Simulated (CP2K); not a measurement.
**Energy of GdSe along an even scaling of the cell**

System: GdSe (Fm-3m, 2 atoms in the cell).
Method: Kohn-Sham DFT of a periodic cell, PBE, GTH-PBE with UZH-DZVP basis, spin-polarised (CP2K 2026.2).

The 6 runs differ only in the geometry, by an even scaling of the cell at fixed fractional positions. The structure derives from an entry of the Crystallography Open Database.

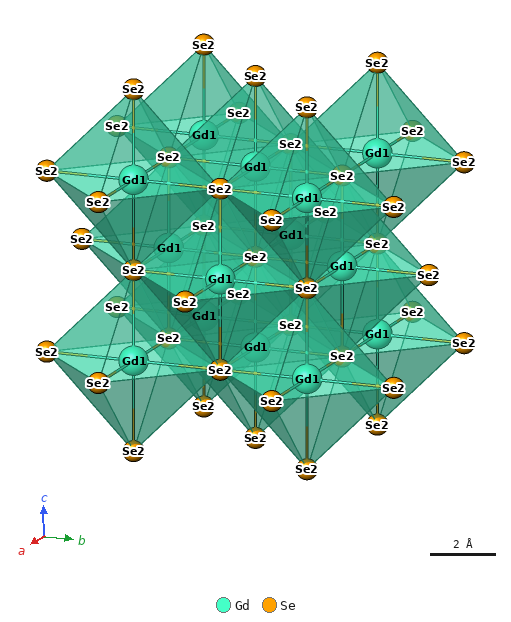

Figure 1. The structure of run 4 (polyhedral view of the cell 4 times as large as that of the calculation, set on its symmetry axes, seen slightly off an axis; polyhedra are completed across the faces of the cell; atoms are numbered from 1 in the order of the input).

### Input of run 4
```
&GLOBAL
  PROJECT gdse_eos
  RUN_TYPE ENERGY_FORCE
  PRINT_LEVEL LOW
&END GLOBAL
&FORCE_EVAL
  METHOD QS
  STRESS_TENSOR ANALYTICAL
  &DFT
    BASIS_SET_FILE_NAME BASIS_MOLOPT_UCL
    BASIS_SET_FILE_NAME BASIS_MOLOPT_UZH
    POTENTIAL_FILE_NAME GTH_POTENTIALS
    UKS T
    MULTIPLICITY 9
    WFN_RESTART_FILE_NAME previous-RESTART.kp
    &MGRID
      CUTOFF 450
      REL_CUTOFF 60
      NGRIDS 5
    &END MGRID
    &QS
      METHOD GPW
      EPS_DEFAULT 1.0E-10
    &END QS
    &KPOINTS
      SCHEME MONKHORST-PACK 8 8 8
      GAMMA_CENTERED T
      SYMMETRY T
      SYMMETRY_BACKEND SPGLIB
    &END KPOINTS
    &SCF
      SCF_GUESS RESTART
      EPS_SCF 1.0E-6
      MAX_SCF 150
      ADDED_MOS 15 23
      CHOLESKY OFF
      EPS_EIGVAL 1.0E-7
      &DIAGONALIZATION ON
        ALGORITHM STANDARD
      &END DIAGONALIZATION
      &MIXING ON
        METHOD BROYDEN_MIXING
        ALPHA 0.2
        BETA 1.5
        NBUFFER 10
      &END MIXING
      &SMEAR ON
        METHOD FERMI_DIRAC
        ELECTRONIC_TEMPERATURE 580.23
      &END SMEAR
    &END SCF
    &XC
      &XC_FUNCTIONAL PBE
      &END XC_FUNCTIONAL
    &END XC
    &PRINT
      &KPOINTS ON
      &END KPOINTS
      &MULLIKEN ON
      &END MULLIKEN
      &MO ON
        ENERGIES T
        OCCUPATION_NUMBERS T
        &EACH
          QS_SCF 0
        &END EACH
        ADD_LAST NUMERIC
      &END MO
    &END PRINT
  &END DFT
  &SUBSYS
    &CELL
      A 4.1077386127 0.0000000000 0.0000000000
      B 2.0538693064 3.5574059908 0.0000000000
      C 2.0538693064 1.1858019969 3.3539545327
      PERIODIC XYZ
    &END CELL
    &COORD
      SCALED
      Gd  0.0000000000 0.0000000000 0.0000000000
      Se  0.5000000000 0.5000000000 0.5000000000
    &END COORD
    &KIND Gd
      BASIS_SET DZVP-MOLOPT-SR-GTH-q18
      POTENTIAL GTH-PBE-q18
      MAGNETIZATION 7.0
    &END KIND
    &KIND Se
      BASIS_SET DZVP-MOLOPT-PBE-GTH-q6
      POTENTIAL GTH-PBE-q6
      POTENTIAL_FILE_NAME POTENTIAL_UZH
    &END KIND
    &PRINT
      &ATOMIC_COORDINATES ON
      &END ATOMIC_COORDINATES
      &CELL ON
      &END CELL
    &END PRINT
  &END SUBSYS
  &PRINT
    &FORCES ON
    &END FORCES
    &STRESS_TENSOR ON
    &END STRESS_TENSOR
  &END PRINT
&END FORCE_EVAL
```

Command:
```bash
OMP_NUM_THREADS=4 cp2k.psmp -i gdse_eos.inp -o gdse_eos.out
```

Lattice vectors (Å) and fractional positions of run 4:
```
   4.107739    0.000000    0.000000
   2.053869    3.557406    0.000000
   2.053869    1.185802    3.353955
Gd  0.000000  0.000000  0.000000
Se  0.500000  0.500000  0.500000
```

Run 3 differs from it as follows:
```diff
-      A 4.1077386127 0.0000000000 0.0000000000
-      B 2.0538693064 3.5574059908 0.0000000000
-      C 2.0538693064 1.1858019969 3.3539545327
+      A 4.0533250718 0.0000000000 0.0000000000
+      B 2.0266625359 3.5102824820 0.0000000000
+      C 2.0266625359 1.1700941606 3.3095260626
```

### Results, with one run withheld

| run | volume per atom (Å³) | free energy per atom, from the lowest run given (meV) | pressure (GPa) |
| --- | --- | --- | --- |
| 1 | 22.583 | 77.26 | 10.63 |
| 2 | 23.064 | 49.12 | 8.17 |
| 3 | 23.544 | ? | ? |
| 4 | 24.505 | 4.02 | 2.16 |
| 5 | 24.986 | 0.00 | 0.55 |
| 6 | 25.466 | 0.58 | −0.91 |

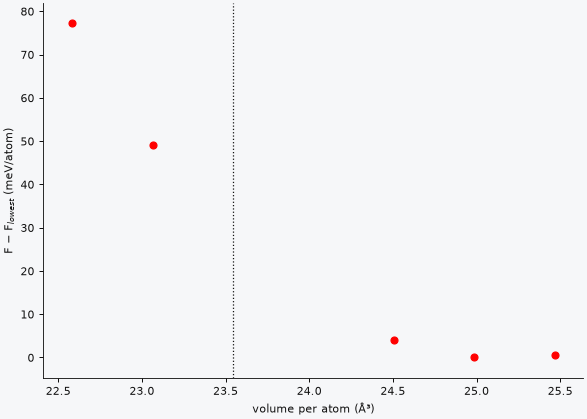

Figure 2. Free energy per atom of the runs given; the dotted line marks run 3.

Fit the runs given and predict run 3.

A cubic polynomial in V^(−2/3) (the Birch–Murnaghan form), fitted to the 5 runs given, misses them by at most 0.01 meV per atom. With x = V^(−2/3) − 0.11993 Å⁻², it reads F = 11.908 + 7067 x + 1.0277e+06 x² + 1.4914e+06 x³ (meV per atom). At run 3 it gives 28.01 meV per atom, and the run itself gives 27.99. The slope of the fit gives a pressure −dF/dV of 5.96 GPa there, and the run prints 5.96 GPa. The fit has its minimum at 25.160 Å³ per atom, where V d²F/dV² gives 77.7 GPa: the bulk modulus at this level, since symmetry fixes the shape and the positions.

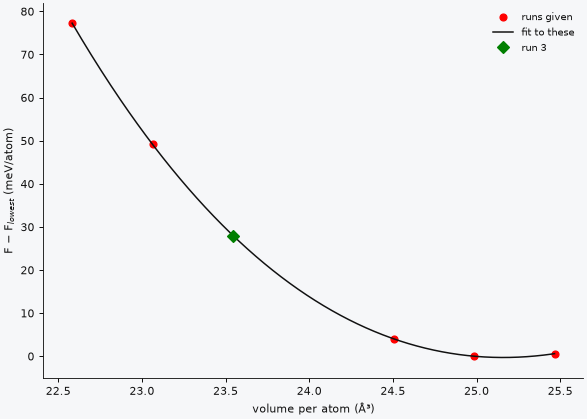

Figure 3. The fit and the withheld run.

### Some lines of the output (run 3)
```
[...]
                        Smear method:                                FERMI_DIRAC
  Step     Update method      Time    Convergence         Total energy    Change
  Fermi energy:                                                 0.37504871147372
  Total energy:                                              -117.52243346793912
  Total energy (extrapolated to T->0):                       -117.52231073723596
 MO| E(Fermi):            0.375049 a.u.         10.205594 eV
 MO| Band gap:            0.225287 a.u.          6.130376 eV
 MO| Band gap:            0.168919 a.u.          4.596531 eV
 MO| Band gap:            0.103418 a.u.          2.814152 eV
 MO| Band gap:            0.133613 a.u.          3.635794 eV
 MO| Band gap:            0.066356 a.u.          1.805637 eV
 MO| Band gap:            0.088932 a.u.          2.419957 eV
 MO| Band gap:            0.145410 a.u.          3.956805 eV
 MO| Band gap:            0.215169 a.u.          5.855045 eV
```

Cost: 6 timed runs behind this (PBE single point; inputs of 2 atoms) took 3.1 to 4.3 min of wall time each (median 3.2 min), on 4 threads of Intel Xeon Platinum 8488C (Sapphire Rapids). The hosts were shared with other jobs.
